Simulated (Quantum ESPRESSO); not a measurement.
**Band-structure run of CdGeAs2 (part 1 of 2)**

The run: band-structure run of CdGeAs2 (I-42d, 8 atoms in the cell). Method and program: Kohn-Sham DFT of a periodic cell, PBEsol, GBRV 1.5 PBEsol, no spin polarisation (Quantum ESPRESSO 7.5).

The structure derives from a Materials Project entry.

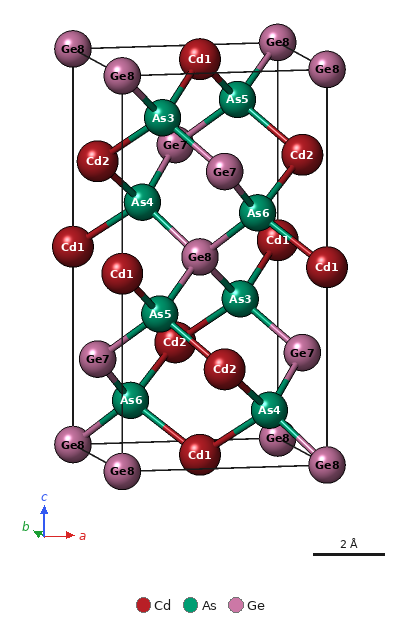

**Figure 1.** The structure as given in the input (ball-and-stick view of the cell 2 times as large as that of the calculation, set on its symmetry axes, seen slightly off an axis; atoms are numbered from 1 in the order of the input). An atom can appear more than once, as a periodic image.

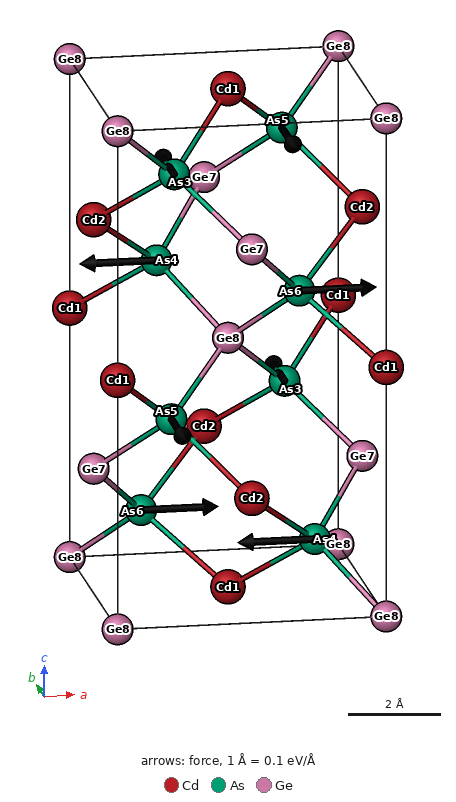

**Figure 2.** Forces on the atoms as black arrows (ball-and-stick view of the cell 2 times as large as that of the calculation, set on its symmetry axes, seen slightly off an axis; atoms are numbered from 1 in the order of the input). The largest act on all 4 As atoms (0.17 eV/Å). The geometry is not a stationary point of this energy.

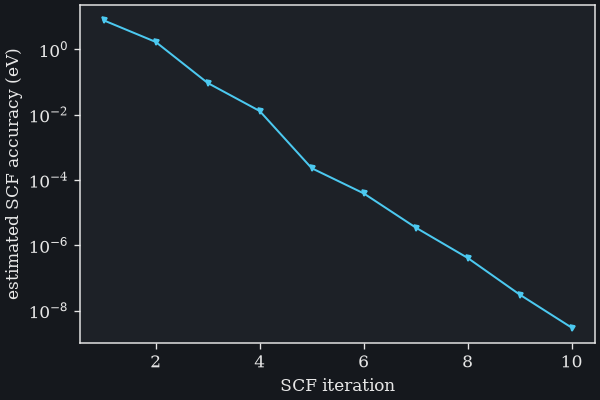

**Figure 3.** Convergence of the self-consistent field: estimated SCF accuracy against the iteration. The field takes 10 iterations in all.

The input that produced these results follows, with the program's output.

Input file:
```
&CONTROL
  calculation = 'scf'
  prefix = 'pwscf'
  outdir = './tmp'
  pseudo_dir = './pseudo'
  tprnfor = .true.
  tstress = .true.
  disk_io = 'low'
/
&SYSTEM
  ibrav = 0
  celldm(1) = 8
  nat = 8
  ntyp = 3
  ecutwfc = 45
  ecutrho = 360
  nbnd = 48
  occupations = 'smearing'
  smearing = 'fd'
  degauss = 0.00367493
/
&ELECTRONS
  conv_thr = 1.6d-09
  electron_maxstep = 120
  mixing_beta = 0.5
/
ATOMIC_SPECIES
Cd   112.4140 cd_pbesol_v1.uspp.F.UPF
As    74.9216 as_pbesol_v1.uspp.F.UPF
Ge    72.6300 ge_pbesol_v1.4.uspp.F.UPF
CELL_PARAMETERS alat
 -0.7060192930691   0.7060192930691   1.3379961767520
  0.7060192930691  -0.7060192930691   1.3379961767520
  0.7060192930691   0.7060192930691  -1.3379961767520
ATOMIC_POSITIONS crystal
Cd     0.5000000000    0.5000000000    0.0000000000
Cd     0.2500000000    0.7500000000    0.5000000000
As     0.0962175700    0.1250000000    0.4712175700
As     0.3750000000    0.9037824300    0.0287824300
As     0.6537824300    0.6250000000    0.5287824300
As     0.8750000000    0.3462175700    0.9712175700
Ge     0.7500000000    0.2500000000    0.5000000000
Ge     0.0000000000    0.0000000000    0.0000000000
K_POINTS automatic
6 6 6 0 0 0
```

File bands.in:
```
&CONTROL
  calculation = 'bands'
  prefix = 'pwscf'
  outdir = './tmp'
  pseudo_dir = './pseudo'
  disk_io = 'low'
  verbosity = 'high'
/
&SYSTEM
  ibrav = 0
  celldm(1) = 8
  nat = 8
  ntyp = 3
  ecutwfc = 45
  ecutrho = 360
  nbnd = 48
  occupations = 'smearing'
  smearing = 'fd'
  degauss = 0.00367493
/
&ELECTRONS
  conv_thr = 1d-08
  electron_maxstep = 120
  mixing_beta = 0.5
  diago_full_acc = .true.
  startingwfc = 'random'
/
ATOMIC_SPECIES
Cd   112.4140 cd_pbesol_v1.uspp.F.UPF
As    74.9216 as_pbesol_v1.uspp.F.UPF
Ge    72.6300 ge_pbesol_v1.4.uspp.F.UPF
CELL_PARAMETERS alat
 -0.7060192930691   0.7060192930691   1.3379961767520
  0.7060192930691  -0.7060192930691   1.3379961767520
  0.7060192930691   0.7060192930691  -1.3379961767520
ATOMIC_POSITIONS crystal
Cd     0.5000000000    0.5000000000    0.0000000000
Cd     0.2500000000    0.7500000000    0.5000000000
As     0.0962175700    0.1250000000    0.4712175700
As     0.3750000000    0.9037824300    0.0287824300
As     0.6537824300    0.6250000000    0.5287824300
As     0.8750000000    0.3462175700    0.9712175700
Ge     0.7500000000    0.2500000000    0.5000000000
Ge     0.0000000000    0.0000000000    0.0000000000
K_POINTS crystal
60
 0.0000000000  0.0000000000  0.0000000000 1
 0.0000000000  0.0000000000  0.0625000000 1
 0.0000000000  0.0000000000  0.1250000000 1
 0.0000000000  0.0000000000  0.1875000000 1
 0.0000000000  0.0000000000  0.2500000000 1
 0.0000000000  0.0000000000  0.3125000000 1
 0.0000000000  0.0000000000  0.3750000000 1
 0.0000000000  0.0000000000  0.4375000000 1
 0.0000000000  0.0000000000  0.5000000000 1
-0.0696086806  0.0696086806  0.5000000000 1
-0.1392173611  0.1392173611  0.5000000000 1
-0.1843151910  0.1843151910  0.4549021701 1
-0.2294130208  0.2294130208  0.4098043403 1
-0.2745108507  0.2745108507  0.3647065104 1
-0.3196086806  0.3196086806  0.3196086806 1
-0.2796575955  0.2796575955  0.2796575955 1
-0.2397065104  0.2397065104  0.2397065104 1
-0.1997554253  0.1997554253  0.1997554253 1
-0.1598043403  0.1598043403  0.1598043403 1
-0.1198532552  0.1198532552  0.1198532552 1
-0.0799021701  0.0799021701  0.0799021701 1
-0.0399510851  0.0399510851  0.0399510851 1
 0.0000000000  0.0000000000  0.0000000000 1
 0.0833333333  0.0833333333 -0.0833333333 1
 0.1666666667  0.1666666667 -0.1666666667 1
 0.2500000000  0.2500000000 -0.2500000000 1
 0.3333333333  0.3333333333 -0.3333333333 1
 0.4166666667  0.4166666667 -0.4166666667 1
 0.5000000000  0.5000000000 -0.5000000000 1
 0.4549021701  0.5450978299 -0.4549021701 1
 0.4098043403  0.5901956597 -0.4098043403 1
 0.3647065104  0.6352934896 -0.3647065104 1
 0.3196086806  0.6803913194 -0.3196086806 1
 0.2130724537  0.6202608796 -0.2130724537 1
 0.1065362269  0.5601304398 -0.1065362269 1
 0.0000000000  0.5000000000  0.0000000000 1
 0.0357142857  0.4642857143  0.0357142857 1
 0.0714285714  0.4285714286  0.0714285714 1
 0.1071428571  0.3928571429  0.1071428571 1
 0.1428571429  0.3571428571  0.1428571429 1
 0.1785714286  0.3214285714  0.1785714286 1
 0.2142857143  0.2857142857  0.2142857143 1
 0.2500000000  0.2500000000  0.2500000000 1
 0.3125000000  0.3125000000  0.1526956597 1
 0.3750000000  0.3750000000  0.0553913194 1
 0.4375000000  0.4375000000 -0.0419130208 1
 0.5000000000  0.5000000000 -0.1392173611 1
 0.5000000000  0.5000000000 -0.1843151910 1
 0.5000000000  0.5000000000 -0.2294130208 1
 0.5000000000  0.5000000000 -0.2745108507 1
 0.5000000000  0.5000000000 -0.3196086806 1
 0.5000000000  0.5000000000 -0.3647065104 1
 0.5000000000  0.5000000000 -0.4098043403 1
 0.5000000000  0.5000000000 -0.4549021701 1
 0.5000000000  0.5000000000 -0.5000000000 1
 0.0000000000  0.0000000000  0.5000000000 1
 0.0625000000  0.0625000000  0.4375000000 1
 0.1250000000  0.1250000000  0.3750000000 1
 0.1875000000  0.1875000000  0.3125000000 1
 0.2500000000  0.2500000000  0.2500000000 1
```

Launch command:
```bash
OMP_NUM_THREADS=1 mpirun -n 2 pw.x -nk 2 -in pw.in > pw.out
OMP_NUM_THREADS=1 mpirun -n 2 pw.x -nk 2 -in bands.in > bands.out
```

The program's output:
```
This program is part of the open-source Quantum ESPRESSO suite
     for quantum simulation of materials; please cite
         "P. Giannozzi et al., J. Phys.:Condens. Matter 21 395502 (2009);
         "P. Giannozzi et al., J. Phys.:Condens. Matter 29 465901 (2017);
         "P. Giannozzi et al., J. Chem. Phys. 152 154105 (2020);
          URL
     in publications or presentations arising from this work. More details at

     Message from routine setup:
     using ibrav=0 with symmetry is DISCOURAGED, use correct ibrav instead

     K-points division:     npool     =       2
     Subspace diagonalization in iterative solution of the eigenvalue problem:
     a serial algorithm will be used

     G-vector sticks info
     --------------------
     sticks:   dense  smooth     PW     G-vecs:    dense   smooth      PW
     Sum        4905    2455    775               157413    55777    9869

     Using Slab Decomposition

     bravais-lattice index     =            0
     lattice parameter (alat)  =       8.0000  a.u.
     unit-cell volume          =    1365.8970 (a.u.)^3
     number of atoms/cell      =            8
     number of atomic types    =            3
     number of electrons       =        72.00
     number of Kohn-Sham states=           48
     kinetic-energy cutoff     =      45.0000  Ry
     charge density cutoff     =     360.0000  Ry
     scf convergence threshold =      1.6E-09
     mixing beta               =       0.5000
     number of iterations used =            8  plain     mixing
     Exchange-correlation= SLA  PW   PSX  PSC
                           (   1   4  10   8   0   0   0)

     celldm(1)=   8.000000  celldm(2)=   0.000000  celldm(3)=   0.000000
     celldm(4)=   0.000000  celldm(5)=   0.000000  celldm(6)=   0.000000

     crystal axes: (cart. coord. in units of alat)
               a(1) = (  -0.706019   0.706019   1.337996 )
               a(2) = (   0.706019  -0.706019   1.337996 )
               a(3) = (   0.706019   0.706019  -1.337996 )

     reciprocal axes: (cart. coord. in units 2 pi/alat)
               b(1) = (  0.000000  0.708196  0.373693 )
               b(2) = (  0.708196  0.000000  0.373693 )
               b(3) = (  0.708196  0.708196  0.000000 )

     PseudoPot. # 1 for Cd read from file:
     cd_pbesol_v1.uspp.F.UPF
     Pseudo is Ultrasoft + core correction, Zval = 12.0
     Generated by new atomic code, or converted to UPF format
     Using radial grid of  889 points,  6 beta functions with:
                l(1) =   0
                l(2) =   0
                l(3) =   1
                l(4) =   1
                l(5) =   2
                l(6) =   2
     Q(r) pseudized with  6 coefficients,  rinner =    1.000   1.000   1.000
                                                       1.000   1.000

     PseudoPot. # 2 for As read from file:
     as_pbesol_v1.uspp.F.UPF
     Pseudo is Ultrasoft + core correction, Zval =  5.0
     Generated by new atomic code, or converted to UPF format
     Using radial grid of  875 points,  6 beta functions with:
                l(1) =   0
                l(2) =   0
                l(3) =   1
                l(4) =   1
                l(5) =   2
                l(6) =   2
     Q(r) pseudized with  8 coefficients,  rinner =    1.300   1.300   1.300
                                                       1.300   1.300

     PseudoPot. # 3 for Ge read from file:
     ge_pbesol_v1.4.uspp.F.UPF
     Pseudo is Ultrasoft + core correction, Zval = 14.0
     Generated by new atomic code, or converted to UPF format
     Using radial grid of  873 points,  6 beta functions with:
                l(1) =   0
                l(2) =   0
                l(3) =   1
                l(4) =   1
                l(5) =   2
                l(6) =   2
     Q(r) pseudized with  8 coefficients,  rinner =    1.400   1.400   1.400
                                                       1.400   1.400

     atomic species   valence    mass     pseudopotential
     Cd               12.00   112.41400     Cd( 1.00)
     As                5.00    74.92160     As( 1.00)
     Ge               14.00    72.63000     Ge( 1.00)

      8 Sym. Ops. (no inversion) found ( 4 have fractional translation)

   Cartesian axes

     site n.     atom                  positions (alat units)
         1        Cd     tau(   1) = (   0.0000000   0.0000000   1.3379962  )
         2        Cd     tau(   2) = (   0.7060193   0.0000000   0.6689981  )
         3        As     tau(   3) = (   0.3530096   0.3123677  -0.3344990  )
         4        As     tau(   4) = (   0.3936515  -0.3530096   1.6724952  )
         5        As     tau(   5) = (   0.3530096   0.3936515   1.0034971  )
         6        As     tau(   6) = (   0.3123677   1.0590289   0.3344990  )
         7        Ge     tau(   7) = (   0.0000000   0.7060193   0.6689981  )
         8        Ge     tau(   8) = (   0.0000000   0.0000000   0.0000000  )

     number of k points=    30  Fermi-Dirac smearing, width (Ry)=  0.0037
                       cart. coord. in units 2pi/alat
        k(    1) = (   0.0000000   0.0000000   0.0000000), wk =   0.0092593
        k(    2) = (   0.1180327   0.1180327   0.0000000), wk =   0.0370370
        k(    3) = (   0.2360653   0.2360653   0.0000000), wk =   0.0370370
        k(    4) = (  -0.3540980  -0.3540980   0.0000000), wk =   0.0185185
        k(    5) = (   0.1180327   0.0000000   0.0622822), wk =   0.0740741
        k(    6) = (   0.2360653   0.1180327   0.0622822), wk =   0.1481481
        k(    7) = (   0.3540980   0.2360653   0.0622822), wk =   0.1481481
        k(    8) = (   0.2360653   0.0000000   0.1245644), wk =   0.0740741
        k(    9) = (   0.3540980   0.1180327   0.1245644), wk =   0.1481481
        k(   10) = (   0.4721306   0.2360653   0.1245644), wk =   0.0740741
        k(   11) = (   0.1180327  -0.1180327   0.1245644), wk =   0.0740741
        k(   12) = (  -0.3540980  -0.0000000  -0.1868466), wk =   0.0370370
        k(   13) = (  -0.2360653   0.1180327  -0.1868466), wk =   0.1481481
        k(   14) = (   0.2360653   0.2360653   0.1245644), wk =   0.0740741
        k(   15) = (   0.3540980   0.3540980   0.1245644), wk =   0.0370370
        k(   16) = (   0.0000000   0.0000000   0.1245644), wk =   0.0185185
        k(   17) = (   0.3540980   0.2360653   0.1868466), wk =   0.0740741
        k(   18) = (  -0.0000000  -0.1180327   0.1868466), wk =   0.0740741
        k(   19) = (  -0.7081959  -0.2360653  -0.1245644), wk =   0.0740741
        k(   20) = (  -0.5901633  -0.1180327  -0.1245644), wk =   0.0740741
        k(   21) = (  -0.0000000   0.3540980  -0.0622822), wk =   0.0740741
        k(   22) = (  -0.5901633  -0.2360653  -0.0622822), wk =   0.1481481
        k(   23) = (   0.0000000   0.2360653   0.0000000), wk =   0.0370370
        k(   24) = (   0.1180327   0.3540980   0.0000000), wk =   0.0740741
        k(   25) = (  -0.4721306  -0.2360653   0.0000000), wk =   0.0370370
        k(   26) = (  -0.0000000  -0.0000000   0.2491288), wk =   0.0185185
        k(   27) = (  -0.7081959  -0.1180327  -0.0622822), wk =   0.0740741
        k(   28) = (  -0.0000000   0.4721306  -0.0000000), wk =   0.0370370
        k(   29) = (  -0.5901633  -0.1180327  -0.0000000), wk =   0.0370370
        k(   30) = (  -0.7081959  -0.7081959  -0.3736931), wk =   0.0092593

     Dense  grid:   157413 G-vectors     FFT dimensions: (  96,  96,  90)

     Smooth grid:    55777 G-vectors     FFT dimensions: (  60,  60,  60)

     Initial potential from superposition of free atoms

     starting charge      70.9974, renormalised to      72.0000

     negative rho (up, down):  4.195E-02 0.000E+00
     Starting wfcs are   52 randomized atomic wfcs

     Self-consistent Calculation

     iteration #  1     ecut=    45.00 Ry     beta= 0.50
     Davidson diagonalization with overlap
     ethr =  1.00E-02,  avg # of iterations =  3.5

     Threshold (ethr) on eigenvalues was too large:
     Diagonalizing with lowered threshold

     Davidson diagonalization with overlap
     ethr =  8.16E-04,  avg # of iterations =  1.1

     negative rho (up, down):  4.226E-02 0.000E+00

     total energy              =    -815.12768193 Ry
     estimated scf accuracy    <       0.57527430 Ry

     iteration #  2     ecut=    45.00 Ry     beta= 0.50
     Davidson diagonalization with overlap
     ethr =  7.99E-04,  avg # of iterations =  2.0

     negative rho (up, down):  4.220E-02 0.000E+00

     total energy              =    -815.28587647 Ry
     estimated scf accuracy    <       0.12660354 Ry

     iteration #  3     ecut=    45.00 Ry     beta= 0.50
     Davidson diagonalization with overlap
     ethr =  1.76E-04,  avg # of iterations =  3.0

     negative rho (up, down):  4.255E-02 0.000E+00

     total energy              =    -815.31046944 Ry
     estimated scf accuracy    <       0.00690575 Ry

     iteration #  4     ecut=    45.00 Ry     beta= 0.50
     Davidson diagonalization with overlap
     ethr =  9.59E-06,  avg # of iterations =  5.5

     negative rho (up, down):  4.266E-02 0.000E+00

     total energy              =    -815.31095739 Ry
     estimated scf accuracy    <       0.00093391 Ry

     iteration #  5     ecut=    45.00 Ry     beta= 0.50
     Davidson diagonalization with overlap
     ethr =  1.30E-06,  avg # of iterations =  5.0

     negative rho (up, down):  4.276E-02 0.000E+00

     total energy              =    -815.31114660 Ry
     estimated scf accuracy    <       0.00001710 Ry

     iteration #  6     ecut=    45.00 Ry     beta= 0.50
     Davidson diagonalization with overlap
     ethr =  2.37E-08,  avg # of iterations =  6.3

     negative rho (up, down):  4.283E-02 0.000E+00

     total energy              =    -815.31118221 Ry
     estimated scf accuracy    <       0.00000284 Ry

     iteration #  7     ecut=    45.00 Ry     beta= 0.50
     Davidson diagonalization with overlap
     ethr =  3.95E-09,  avg # of iterations =  2.4

     negative rho (up, down):  4.285E-02 0.000E+00

     total energy              =    -815.31118267 Ry
     estimated scf accuracy    <       0.00000026 Ry

     iteration #  8     ecut=    45.00 Ry     beta= 0.50
     Davidson diagonalization with overlap
     ethr =  3.63E-10,  avg # of iterations =  4.4

     negative rho (up, down):  4.285E-02 0.000E+00

     total energy              =    -815.31118280 Ry
     estimated scf accuracy    <       0.00000003 Ry

     iteration #  9     ecut=    45.00 Ry     beta= 0.50
     Davidson diagonalization with overlap
     ethr =  4.29E-11,  avg # of iterations =  4.9

     negative rho (up, down):  4.285E-02 0.000E+00

     total energy              =    -815.31118282 Ry
     estimated scf accuracy    <          2.3E-09 Ry

     iteration # 10     ecut=    45.00 Ry     beta= 0.50
     Davidson diagonalization with overlap
     ethr =  3.17E-12,  avg # of iterations =  5.1

     negative rho (up, down):  4.285E-02 0.000E+00

     End of self-consistent calculation

          k = 0.0000 0.0000 0.0000 (  6927 PWs)   bands (ev):

   -18.4851 -18.4851 -18.4851 -18.4812 -18.4783 -18.4783 -18.4603 -18.4587
   -18.4572 -18.4556  -6.4950  -4.3532  -4.3532  -4.3450  -2.8709  -1.9759
    -1.9381  -1.9381  -1.8469  -1.7889  -1.7839  -1.7563  -1.5435  -1.5435
    -1.5341  -0.2275   2.2879   2.3777   2.3777   2.7375   3.2538   4.2361
     4.2361   6.0885   6.2396   6.2396   6.4582   7.6259   8.0483   9.2356
     9.2356   9.6607  10.2011  10.8885  11.1777  11.1777  12.3185  12.3185

          k = 0.1180 0.1180 0.0000 (  6959 PWs)   bands (ev):
```

Run time: the PBEsol band structure behind this (8 atoms in its input) took 11 min on 2 MPI ranks of Arm Neoverse V2. The host was shared with other jobs.
